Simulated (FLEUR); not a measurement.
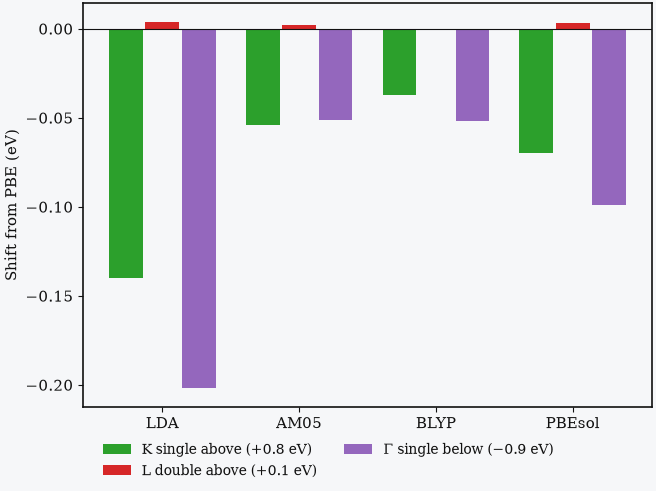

Levels near the Fermi level of rocksalt HgS, space group Fm-3m, 2 atoms in the primitive cell (cubic a = 5.582 Å), a metal, by five methods on one cell, as shifts from PBE. Each level is counted from the Fermi level of its run and named by k point, degeneracy (spin aside) and side; the legend gives its PBE energy.

Q: Which method departs most from PBE, and how?

A: LDA: it moves K single above by −0.14 eV, L double above by 0.00 eV and Γ single below by −0.20 eV. At these levels the other methods stay within 0.10 eV of PBE.

| method | K single above (eV) | L double above (eV) | Γ single below (eV) |
| --- | --- | --- | --- |
| LDA | 0.69 | 0.11 | −1.08 |
| AM05 | 0.78 | 0.11 | −0.93 |
| BLYP | 0.80 | 0.11 | −0.93 |
| PBE | 0.83 | 0.11 | −0.88 |
| PBEsol | 0.76 | 0.11 | −0.98 |

Settings. LDA: all-electron, 8×8×8 k mesh, Fermi-Dirac smearing of 0.05 eV (FLEUR). AM05: all-electron, 8×8×8 k mesh, Fermi-Dirac smearing of 0.05 eV (FLEUR). BLYP: all-electron, 8×8×8 k mesh, Fermi-Dirac smearing of 0.05 eV (FLEUR MaX-R8.1 (later development tree)). PBE: all-electron, 8×8×8 k mesh, Fermi-Dirac smearing of 0.05 eV (FLEUR MaX-R8.1 (later development tree)). PBEsol: all-electron, 8×8×8 k mesh, Fermi-Dirac smearing of 0.05 eV (FLEUR MaX-R8.1 (later development tree)). No run carries moments or holds spin-orbit coupling.

Spin-orbit coupling is left out, which matters for Hg. The usual form of HgS is cinnabar. The Fermi levels are those of this mesh and smearing.

Wall-clock times with 2 atoms in the input: LDA equation of state, 28 s; PBEsol single point, 31 s; BLYP band structure, 34 s; AM05 band structure, 37 s; PBE band structure, 48 s. They ran on one thread of various Arm Neoverse and Intel Xeon processors. Launch command of the longest: `inpgen -f crystal.txt -profile fastHighL; fleur_MPI; fleur_MPI (bands)`. Each time covers all that its run computed. The hosts were shared, so the times are rough.
